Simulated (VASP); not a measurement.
# A series of single points on SnPt

System: SnPt (4 atoms in the cell).
Method: Kohn-Sham DFT of a periodic cell, PBEsol, VASP PAW PBE potentials, recommended, no spin polarisation (VASP 6.6.1).

The 7 runs differ only in the geometry, by an even scaling of the cell at fixed fractional positions. The structure derives from an entry of the Crystallography Open Database.

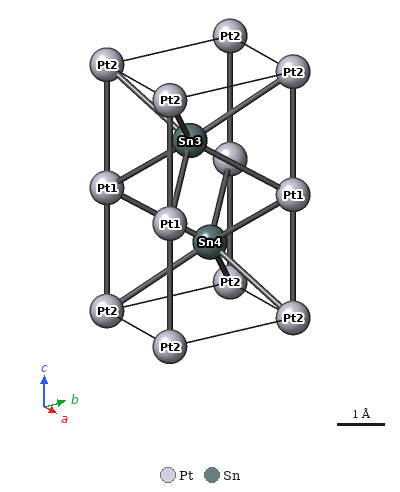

Figure 1. The structure of run 4 (ball-and-stick view of the cell of the calculation, seen slightly off an axis; atoms are numbered from 1 in the order of the input). An atom can appear more than once, as a periodic image.

## INCAR of run 4
```
SYSTEM = SnPt
ALGO = Normal
EDIFF = 1E-7
ENCUT = 520
GGA = PS
ISIF = 2
ISMEAR = -1
LASPH = .TRUE.
LCHARG = .FALSE.
LREAL = .FALSE.
LWAVE = .FALSE.
NBANDS = 32
NELM = 100
PREC = Accurate
SIGMA = 0.05
```

## KPOINTS of run 4
```
k-points
0
G
  8 8 5
  0 0 0
```

## POSCAR of run 4
```
SnPt
1.0
    4.1014000000      0.0000000000      0.0000000000
   -2.0507000000      3.5519165911      0.0000000000
    0.0000000000      0.0000000000      5.4405000000
Pt Sn
2 2
Direct
    0.0000000000      0.0000000000      0.5000000000
    0.0000000000      0.0000000000      0.0000000000
    0.6666666667      0.3333333333      0.7500000000
    0.3333333333      0.6666666667      0.2500000000
```

Command:
```bash
cat potpaw_PBE.64/Pt/POTCAR potpaw_PBE.64/Sn_d/POTCAR > POTCAR
mpirun -np 1 vasp_std > vasp.out
```

Lattice vectors (Å) and fractional positions of run 4:
```
   4.101400    0.000000    0.000000
  -2.050700    3.551917    0.000000
   0.000000    0.000000    5.440500
Pt  0.000000  0.000000  0.500000
Pt  0.000000  0.000000  0.000000
Sn  0.666667  0.333333  0.750000
Sn  0.333333  0.666667  0.250000
```

Run 6 differs from it as follows:
```diff
-    4.1014000000      0.0000000000      0.0000000000
-   -2.0507000000      3.5519165911      0.0000000000
-    0.0000000000      0.0000000000      5.4405000000
+    4.1553719788      0.0000000000      0.0000000000
+   -2.0776859894      3.5986576959      0.0000000000
+    0.0000000000      0.0000000000      5.5120937365
```

## Results, with one run withheld

| run | volume per atom (Å³) | free energy per atom, from the lowest run given (meV) | pressure (GPa) |
| --- | --- | --- | --- |
| 1 | 18.625 | 51.98 | 12.96 |
| 2 | 19.022 | 25.10 | 8.66 |
| 3 | 19.418 | 8.22 | 4.86 |
| 4 | 19.814 | 0.21 | 1.49 |
| 5 | 20.210 | 0.00 | −1.47 |
| 6 | 20.607 | ? | ? |
| 7 | 21.003 | 19.47 | −6.40 |

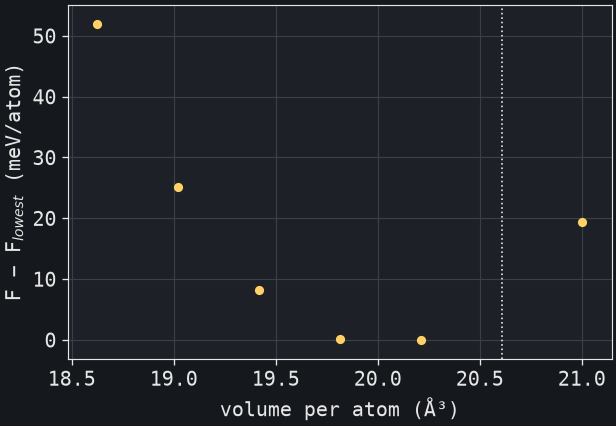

Figure 2. Free energy per atom of the runs given; the dotted line marks run 6.

Estimate the energy of run 6 from the others.

A cubic polynomial in V^(−2/3) (the Birch–Murnaghan form), fitted to the 6 runs given, misses them by at most 0.02 meV per atom. With x = V^(−2/3) − 0.13730 Å⁻², it reads F = 2.4261 + 3877 x + 1.1677e+06 x² + 5.1588e+06 x³ (meV per atom). At run 6 it gives 6.69 meV per atom, and the run itself gives 6.69. The slope of the fit gives a pressure −dF/dV of −3.99 GPa there, and the run prints −4.09 GPa. The two needn't agree exactly: the fit is approximate, and the printed stress carries an error of its own. The fit has its minimum at 20.022 Å³ per atom, where V d²F/dV² gives 149 GPa. Cell shape and fractional positions are held, so this is the stiffness under even scaling; the relaxed bulk modulus wasn't computed.

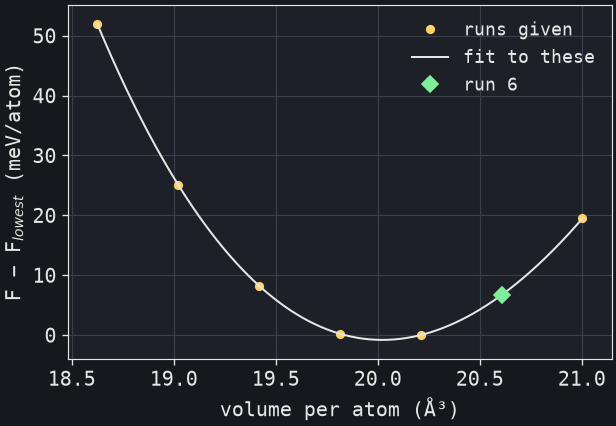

Figure 3. The fit and the withheld run.

## OSZICAR and lines of OUTCAR (run 6)
```
N       E                     dE             d eps       ncg     rms          rms(c)
DAV:   1     0.475827015424E+03    0.47583E+03   -0.22811E+04  2104   0.219E+03
DAV:   2     0.339628830232E+02   -0.44186E+03   -0.41806E+03  1960   0.588E+02
DAV:   3    -0.233408950138E+02   -0.57304E+02   -0.55665E+02  2192   0.165E+02
DAV:   4    -0.255296612411E+02   -0.21888E+01   -0.21813E+01  2232   0.344E+01
DAV:   5    -0.255983968620E+02   -0.68736E-01   -0.68731E-01  2656   0.638E+00    0.116E+01
DAV:   6    -0.249242928443E+02    0.67410E+00   -0.22381E+00  2216   0.989E+00    0.497E+00
DAV:   7    -0.248112798793E+02    0.11301E+00   -0.19254E-01  2496   0.467E+00    0.281E+00
DAV:   8    -0.247802890428E+02    0.30991E-01   -0.69107E-02  2392   0.200E+00    0.336E-01
DAV:   9    -0.247792826150E+02    0.10064E-02   -0.44333E-03  2440   0.745E-01    0.163E-01
DAV:  10    -0.247791745355E+02    0.10808E-03   -0.91670E-04  2568   0.315E-01    0.388E-02
DAV:  11    -0.247791747178E+02   -0.18230E-06   -0.40156E-05  2176   0.586E-02    0.141E-02
DAV:  12    -0.247791753461E+02   -0.62825E-06   -0.51685E-06  2544   0.220E-02    0.291E-03
DAV:  13    -0.247791753267E+02    0.19396E-07   -0.54134E-07  2016   0.434E-03
   1 F= -.24779175E+02 E0= -.24774894E+02  d E =-.856329E-02
[... from OUTCAR:]
  free energy    TOTEN  =       -24.77917533 eV
  energy without entropy =      -24.77061204  energy(sigma->0) =      -24.77489368
 E-fermi :   9.2541     XC(G=0): -11.6796     alpha+bet :-14.8491
  free  energy   TOTEN  =       -24.7791753267 eV
  energy  without entropy=      -24.7706120354  energy(sigma->0) =      -24.77489368
```

Notes: Spin–orbit coupling is left out, which matters for Pt.

Wall times with 4 atoms in the input: PBEsol single point, 50 s; PBEsol equation of state (6 runs), 50 to 51 s each. They ran on one MPI rank of AMD EPYC 9R45 (Zen 5). The times give a sense of scale, and aren't a controlled comparison. The hosts were shared, so the times are rough.
